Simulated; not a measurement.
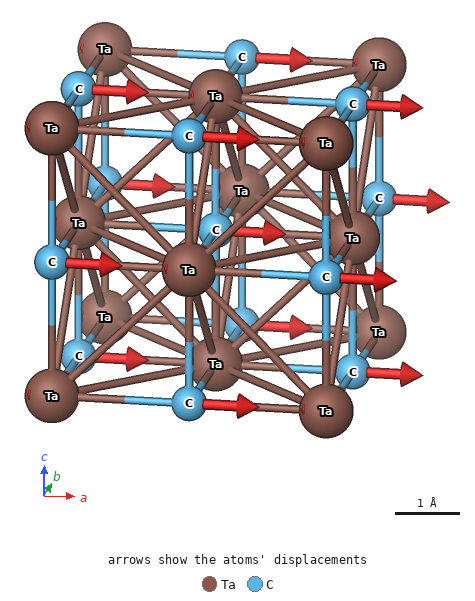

One vibrational mode of solid TaC relaxed at 5 GPa at the zone centre. The red arrows are the displacements of the atoms (eigenvector over the root of the mass), of arbitrary overall length and sign. Style: ball-and-stick. Shown: the conventional cell (4 times the calculation's cell), from a free direction. Lengths and directions refer to the drawn axes.

The calculation used DFT LDA, scalar-relativistic, plane waves, PAW. (plane-wave cutoff 420 eV; k-point mesh 16 × 16 × 16; occupations fermi dirac; smearing width 0.15 eV; target pressure 5 GPa; no spin polarisation)

The frequencies depend somewhat on the k-mesh and the smearing.

Describe the mode and give its frequency.

Answer. This is the T₁u mode (triply degenerate; one member of the set is drawn) at 584 cm⁻¹, the only optical level, infrared-active by symmetry. The C sublattice moves against the Ta sublattice, along a; it stretches the shortest C–Ta bonds (2.20 Å); the kinetic energy is shared as C 94 %, Ta 6 %. The crystal is a metal, so free carriers screen the infrared response.

Run time: the LDA phonon run behind this took 21 s of wall time on one thread of Intel Xeon Platinum 8488C (Sapphire Rapids), with a peak memory of 0.65 GiB. Launch command: `dft run input.yaml --threads 1 --pin off --max-ram 3072MiB --backend cpu --events-out ev --progress --plain --runs-dir out`. The host was shared, and the program was a development build.
